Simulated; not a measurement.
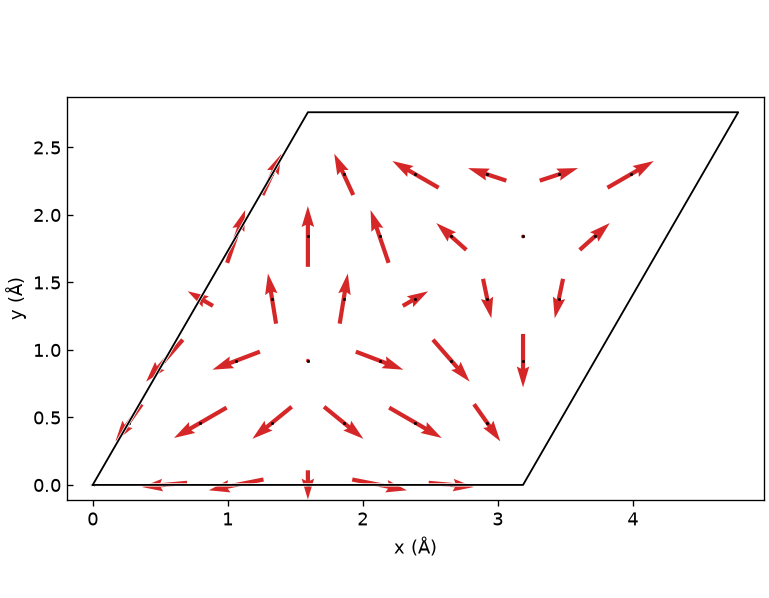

ZnO (P6_3mc, No. 186; 8 atoms in the cell). Gamma surface: rigid slide across a plane, one fault a cell; the plane is (0 0 1) of the conventional cell, and the faces at the cut hold Zn and O. Places are given modulo a cell vector. The map is drawn in real space over the plane of the slide. Nothing is relaxed (rigid halves, spacing across the cut fixed). The scan uses a 6 × 6 grid; 10 points were computed and 26 follow by symmetry. Method: DFT LDA, scalar-relativistic, plane waves, PAW. Settings: cutoff 520 eV, k-mesh 10×10×3 in the order of the run's cell vectors, gaussian smearing 0.05 eV, no spin polarisation.

The picture shows dots at the grid points, arrows along the force (downhill), their lengths compressed, the outline of one cell of the plane.

The arrows alone are given. Where is the energy lowest?

Answer. The arrows converge at (0/6, 0/6) of the cell vectors (read from the interpolated surface).

The energy map of the same scan:

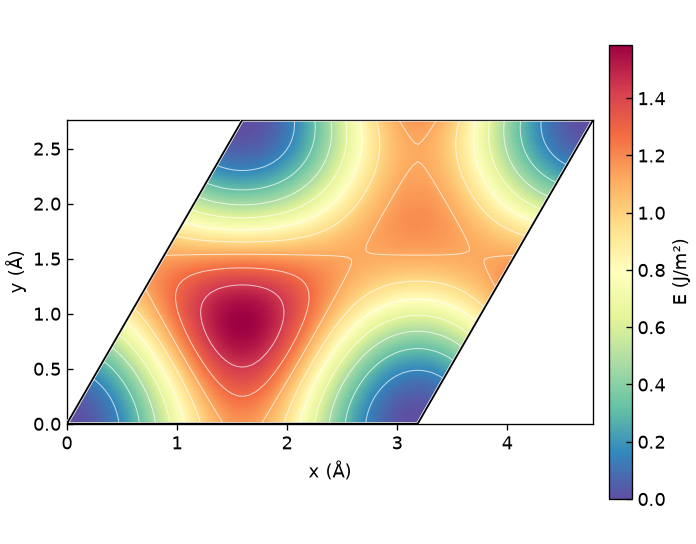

Energies are in J/m², from the lowest grid point; between grid points the surface is interpolated.

PAW datasets: the set soft_1.

Timing: the run behind this (8 atoms in its input) took 14 min on 2 threads of Arm Neoverse N1. Launch command: `dft run input.yaml --threads 2 --pin off --max-ram 4096MiB --backend cpu --events-out ev --progress --plain --runs-dir out`. The host was shared, and the program was a development build.
